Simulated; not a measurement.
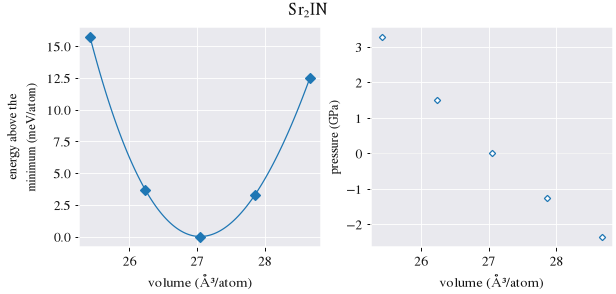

How it was computed, with an electronic-structure code: third-order Birch-Murnaghan fit to density functional energies at scaled volumes of the given relaxed cell, shape and atoms relaxed at each volume (as far as symmetry leaves them free); energies count from the fitted minimum; plane waves with PAW datasets, Γ-centred k mesh. Level: r2SCAN, no spin polarisation.

| setting | value |
| --- | --- |
| wave cutoff | 500 eV |
| k mesh | 9×9×9 |
| occupations | Gaussian |
| smearing width | 0.02 eV |

Cell as given: a = 8.086 Å, b = 8.086 Å, c = 8.086 Å, α = 28.75°, β = 28.75°, γ = 28.75°; 4 atoms.

Figure. Energy above the minimum and pressure against volume for Sr₂IN, space group R-3m (No. 166).

A third-order Birch–Murnaghan fit gives V0 = 27.05 Å³/atom, B0 = 45.9 GPa and B′ = 4.5. The energy above the minimum is 15.7 meV/atom at volume 25.423 Å³/atom and 12.5 meV/atom at 28.668 Å³/atom; the lowest computed point is at volume 27.045 Å³/atom (0.0 meV/atom). The pressure falls from 3.27 GPa at volume 25.423 Å³/atom to −2.35 GPa at 28.668 Å³/atom, and changes sign near 27.05 Å³/atom.

Note: odd k mesh can miss points on the zone edge.

Wall time of the runs with 4 atoms in the input, where recorded: r2SCAN cell relaxation, 2.4 min; r2SCAN fixed-volume relaxation (4 runs), 2.3 to 2.8 min each. They ran on one thread of Intel Xeon Platinum 8259CL (Skylake/Cascade Lake). This isn't a like-for-like benchmark. The hosts were shared with other jobs. The program was a development build.
